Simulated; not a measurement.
# Single-point calculation of C

C (2 atoms in the cell), computed with DFT PBE, scalar-relativistic, plane waves, PAW, no spin polarisation.

The structure derives from an entry of the Crystallography Open Database. It belongs to a series of runs on one base structure; here: a random strain and shift of atoms, as far as a chosen symmetry allows. Figures and captions count atoms from 1; the log counts them from 0 in places.

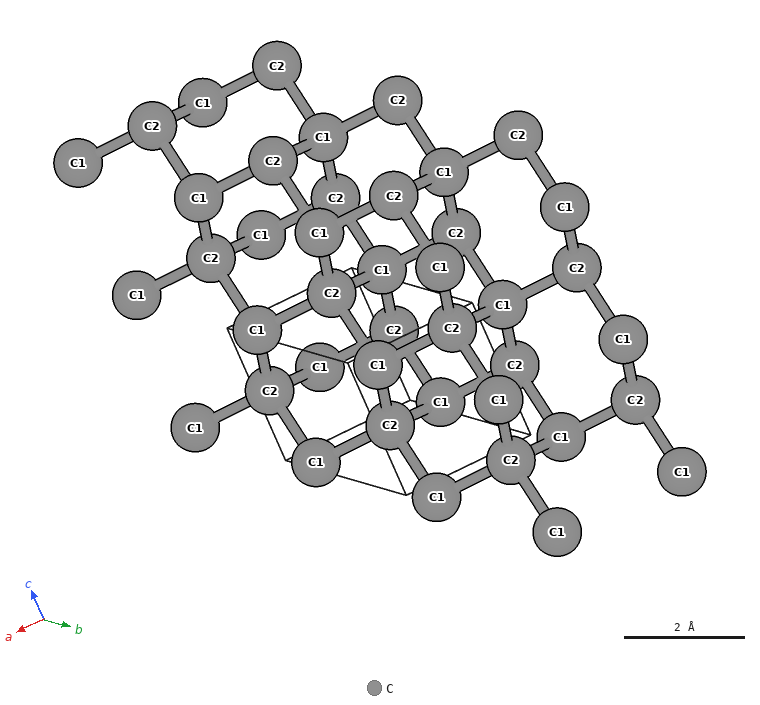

Fig. 1: The structure (ball-and-stick view of the reduced cell, repeated 2 × 3 × 3, seen at an oblique angle; atoms are numbered from 1 in the order of the input). Near neighbours in the crystal (not all of them lie inside the picture): C has 4 C at 1.42 to 1.58 Å.

## The input
```yaml
crystal:
  lattice:
    - [0.002264918, 1.752136998, 1.698634998]
    - [1.728863628, -0.027963712, 1.728863628]
    - [1.698634998, 1.752136998, 0.002264918]
  atoms:
    - { symbol: C, position: [0.501618226, 0.4747024862, 0.501618226] }
    - { symbol: C, position: [0.748381774, 0.7752975138, 0.748381774] }
basis:
  ecutwfc: 420
kpoints:
  mp_grid: { grid: [12, 12, 12] }
hamiltonian:
  xc: pbe
scf:
  occupations: { method: gaussian, width: 0.02 }
output:
  forces: true
  stress: true
  eigenvalues: true
  populations: true
  write_density: true
  write_potential: true
  elf: true
  volumetric_format: npy
```

Launch command:
```bash
dft run input.yaml --threads 1 --pin off --max-ram 1331MiB --backend cpu --events-out ev --progress --plain --runs-dir out
```

## Log
```
Engine: dft, x86_64-unknown-linux-gnu
Pseudopotentials: kind: paw
Pseudopotential: C, paw, valence charge 4, recommended cutoff 420 eV (normal), C.paw
Functional definition: PBE
  parameter kappa = 0.804
  parameter beta = 0.06672455060314922
  exchange = pbe_x(kappa = kappa, mu = beta*pi^2/3)
  correlation = pbe_c(beta = beta)
Crystal: 2 atoms, lattice volume = 10.358 Å³
Basis set: ecut = 420 eV, 181 PW (Γ), exchange–correlation on 36×36×36 points (8 copies of the dense FFT grid, shifted against one another)
Bands: 8, of which v1, the nominal top of the filled ones, is band 4 counted from 1 (3 counted from 0)
Symmetry: 4 space group operations
Space group: C2/m (ITA 12), of the structure as read, at distance tolerance 2.2e-5 Å
k-points: 476 of 1728
Non-local potential: C, projectors of the file, l = 0: 2, l = 1: 2, l = 2: 1
PAW form: soft (Blöchl's): semilocal exchange-correlation on the pseudo side does not see the compensation charge
PAW one-centre angular grid: C, 110 points (default); XC on 64 Gauss nodes
Initial density: superposition of atomic densities (neutral atoms: chi_scale 0, normalization atom), corrected by the library's trained network
Initial wavefunctions: pseudopotential atomic-orbital guess
Functional: x = pbe(κ = 0.804, μ = 0.2195149727645171), c = pbe(β = 0.06672455060314922)
SCF iter   1: F=—  HF=-501.149772 eV  |F-HF|=—  |Δ(HF+E_count)|=         —  Δρ=3.92e-3  dr2=6.13e-4  ethr=1.77e-3  ⟨swp⟩=5.3  Hψ=25203  notcnv=0
preconditioner: auto → none  [insulator: Δε(μ)=1.966 eV  Ē_g=20.944 eV  σ=0.020 eV  W_gap=1.00  n_scr=0 (ndim 8)  ℏωp=32.6 eV  f_vac=0.000  D(μ)=0.00/eV (n_scr^D=0)  ε∞_Penn≈3.4]
SCF iter   2: F=—  HF=-501.150023 eV  |F-HF|=—  |Δ(HF+E_count)|=   2.51e-4  Δρ=1.67e-3  dr2=7.98e-5  ethr=7.67e-6  ⟨swp⟩=2.3  Hψ=9273  notcnv=0
SCF iter   3: F=—  HF=-501.150158 eV  |F-HF|=—  |Δ(HF+E_count)|=   1.34e-4  Δρ=2.84e-4  dr2=1.51e-6  ethr=9.98e-7  ⟨swp⟩=2.2  Hψ=5795  notcnv=0
iter 4 did not close the SCF: its close was put off for the readings that it lacked (scf_convergence_deferred on its scf_iter line)
SCF iter   4: F=-501.150162 eV  HF=-501.150162 eV  |F-HF|=4.96e-9  |Δ(HF+E_count)|=   4.79e-6  Δρ=1.83e-5  dr2=2.38e-8  ethr=1.89e-8  ⟨swp⟩=2.5  Hψ=5566  notcnv=0
iter 5 did not close the SCF: its close was put off for the readings that it lacked (scf_convergence_deferred on its scf_iter line)
SCF iter   5: F=-501.150162 eV  HF=-501.150162 eV  |F-HF|=1.49e-10  |Δ(HF+E_count)|=   1.67e-9  Δρ=4.91e-6  dr2=1.64e-9  ethr=2.97e-10  ⟨swp⟩=2.3  Hψ=5737  notcnv=0
SCF iter   6: F=-501.150162 eV  HF=-501.150162 eV  |F-HF|=4.21e-12  |Δ(HF+E_count)|=  2.30e-11  Δρ=3.16e-7  dr2=4.10e-12  ethr=2.05e-11  ⟨swp⟩=4.0  Hψ=16675  notcnv=0
SCF 1 converged in 6 iterations: F = -501.150162 eV  dr2 = 4.10e-12
  greatest PAW one-centre occupation: 0.662 electrons in one spin orbital (limit 2), on the C atom at site 1 (counted from 0), in its partial waves of l = 0
```

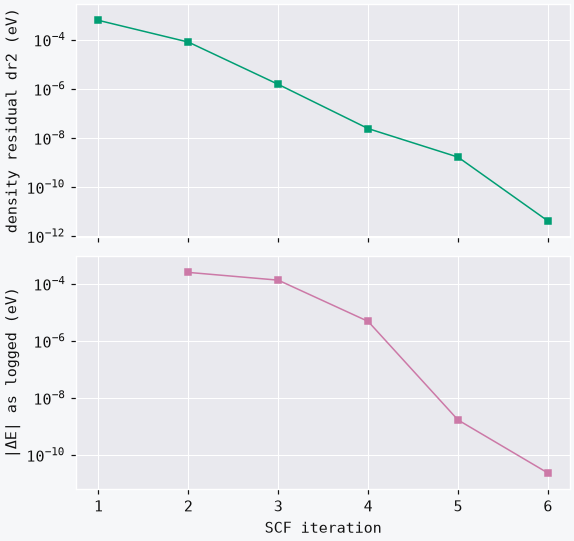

Fig. 2: Convergence of the self-consistent field: density residual dr2 and size of the energy change against the SCF iteration. The residual falls at every step.

```
SCF converged after 6 iterations
Free energy (F): -501.150162 eV
Harris-Foulkes:  -501.150162 eV  (|F-HF|=4.21e-12)
Internal energy: -501.150162 eV  (E = F + TS)
E sigma→0 (E₀):  -501.150162 eV
Fermi energy:    17.789554 eV
--- Per-component energies (eV) ---
  E_band       = 43.781712
  E_kinetic    = 191.156123
  E_local      = -115.659500  (includes V_loc(G=0)·N_el)
  E_nonlocal   = 54.657996
  E_hartree    = 25.388019
  E_xc         = -99.065453
  E_vxc        = -123.100868  (∫ρ·V_xc dr)
  E_paw        = -199.032938  (= ΣΔE_a)
  E_vpaw       = -14.048084  (= ΣTr[D̂ρ^β])
  E_aug_tail   = 0.000018  (compensation charges beyond the density's cutoff)
  E_ewald      = -358.594427
  E_smearing   = -0.000000  (= −TS)
  E_closure    = -0.000000  (closes the sum)
  Σ components = -501.150162   (vs F -501.150162, Δ=0.00e0)
--- Forces (eV/Å), atoms counted from 1 ---
  atom   1  C      3.47367359    -1.16344490     3.47367359
  atom   2  C     -3.47367359     1.16344490    -3.47367359
  max |Σ_I F_I| component: 0.00e0 eV/Å
--- Stress (GPa, compression-positive) ---
       62.366334       1.590202      -9.563903
        1.590209      33.261193       1.590209
       -9.563903       1.590202      62.366334
  P = ⅓ Tr σ = 52.6646 GPa (526.646 kbar)
--- Band table (eV; the first three rows and the last of 476) ---
  k-point 0: bands = ["-7.7293", "12.9282", "15.5539", "16.7987", "19.6009", "20.7191", "22.3222", "30.2255"]
  k-point 1: bands = ["-7.5221", "12.5122", "14.4569", "16.1809", "20.1293", "21.3408", "22.9646", "30.3302"]
  k-point 2: bands = ["-6.9025", "10.8602", "12.8091", "15.1896", "21.0662", "22.3161", "24.2594", "30.6091"]
  k-point 475: bands = ["-1.5261", "1.1175", "10.5558", "12.9170", "22.5365", "24.2312", "24.9976", "30.5840"]
--- Löwdin populations: 2 sites ---
  site symbol       q [e]
     0      C      3.9857
     1      C      3.9857
  spilling = 0.003579 (of n_electrons = 8.000000)
```

## File populations.tsv
```
# site	symbol	l	j	q
# orbitals = lowdin
# n_electrons = 8.000000
# spilling = 0.003579
0	C	0_2S	-	0.907439
0	C	1_2P	-	3.078244
1	C	0_2S	-	0.907439
1	C	1_2P	-	3.078244
```

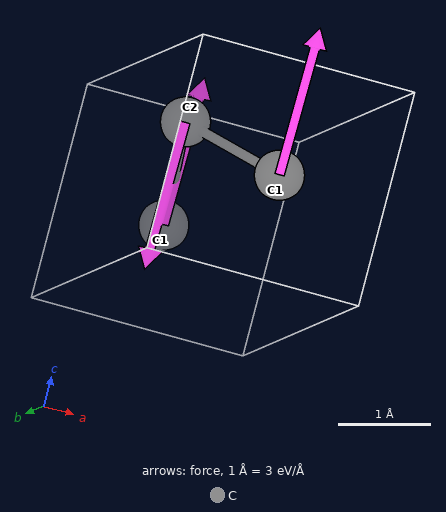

Fig. 3: Forces on the atoms as pink arrows (ball-and-stick view of the reduced cell, seen at an oblique angle; atoms are numbered from 1 in the order of the input). The largest act on C1, C2 (5.05 eV/Å). The geometry is not a stationary point of this energy.

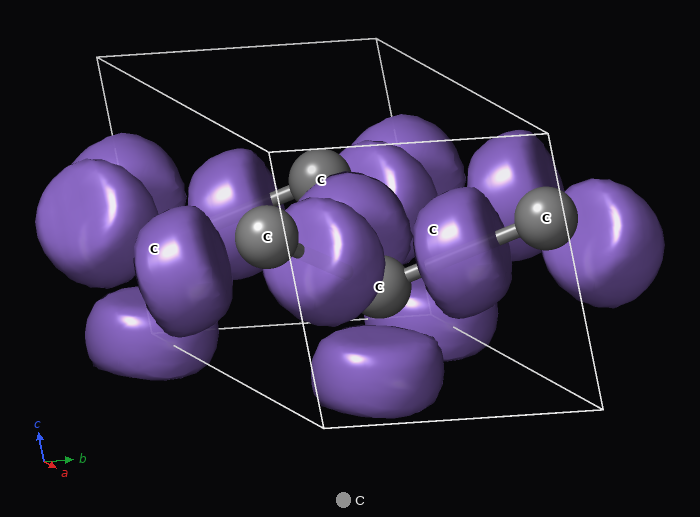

Fig. 4: Isosurface of the ELF at 0.7 (purple), seen slightly off an axis. Only the valence region is drawn (cores and ρ < 0.01 e/Å³ removed). Sticks mark near contacts. The outline is the cell set on symmetry axes. Values along some short contacts: The fields are those of the smooth PAW valence density.

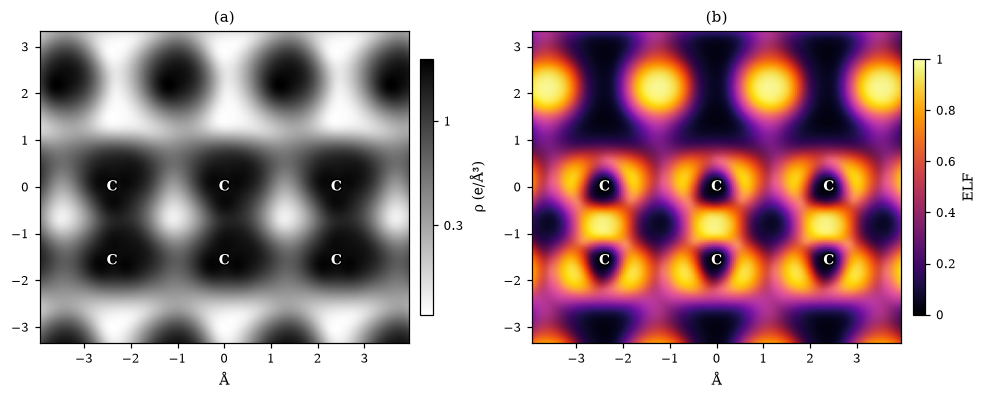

Fig. 5: (a) valence charge density (pseudo); (b) ELF on the (101) plane of the conventional cell. The section cuts through C sites. Away from the nuclei the density in this plane falls to 0.11 e/Å³ at its lowest.

## Summary

```csv
quantity,value
outcome,converged
space group (tolerance 0.01 Å),C2/m (12)
electrons treated,8
free energy,−501.1502 eV
Fermi energy,17.790 eV
gap on the k-point mesh,1.98 eV
pressure,52.66 GPa
largest force (length of the vector),5.048 eV/Å
hardware,"1 thread of an x86-64 CPU, shared host"
wall time,2.2 s
peak memory,0.5 GiB
```

The cell is under a pressure of 53 GPa at this level, so it is not at its volume of zero pressure.
